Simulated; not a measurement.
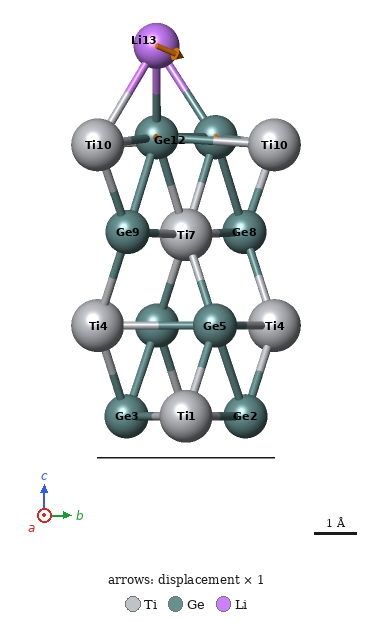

A constrained relaxation of a slab of composition LiTi$_{4}$Ge$_{8}$ (cut from the Fddd phase). The starting structure is drawn; orange arrows show the displacements, at their true length.

Style: ball-and-stick. Shown: the cell of the calculation, outlined in the plane, without the vacuum, along the a axis.

Case: Li put at a hollow Ge-Ge-Ti site. The slab is the (0 1 0) face of TiGe2 with Li on it. 6 atoms are held fixed.

Method: DFT PBE+D3(BJ), scalar-relativistic, plane waves, PAW. (plane-wave cutoff 420 eV; k-point mesh 7 × 7 × 1; occupations gaussian; smearing width 0.1 eV; no spin polarisation; dipole correction; atoms relaxed in a fixed cell; force threshold 0.03 eV/Å; at most 70 steps)

Which element moves most?

Answer. Lithium: up to 0.84 Å, against 0.10 Å for germanium.

What did the optimiser do to the structure, and how much energy did it gain?

Answer. After 5 accepted moves (6 points after the start) the energy has fallen by 0.235 eV per cell of the calculation. Largest force component left free by the constraints: 0.41 eV/Å at the start, 0.03 eV/Å at the end. 1 step only repeated the SCF at the same geometry. The atom that moves furthest is the Li atom (0.84 Å at 70° to the normal (−c side)). By element the largest moves are Li 0.84 Å, Ge 0.10 Å, Ti 0.06 Å. The cell stays as it was. Among the contacts that change: Li–Ti 2.896 → 3.255 Å, Ge–Li 2.806 → 2.470 Å, Ge–Li 2.770 → 2.481 Å, Ge–Ge 3.005 → 3.179 Å. Among the angles between lasting bonds that change: Ge–Li–Ge 65.2° → 79.9°.

Limits of the set-up: the periodic images lie only 4.9 Å apart, so the values are limited by the cell's size.

The PBE+D3(BJ) relaxation behind this (13 atoms in its input) took 9.1 min of wall time on 2 threads of Intel Xeon Platinum 8488C (Sapphire Rapids), with a peak memory of 1.6 GiB. Launch command: `dft run input.yaml --threads 2 --pin off --max-ram 5120MiB --backend cpu --events-out ev --progress --plain --runs-dir out`. The host was shared, so the time is rough. The program was a development build.
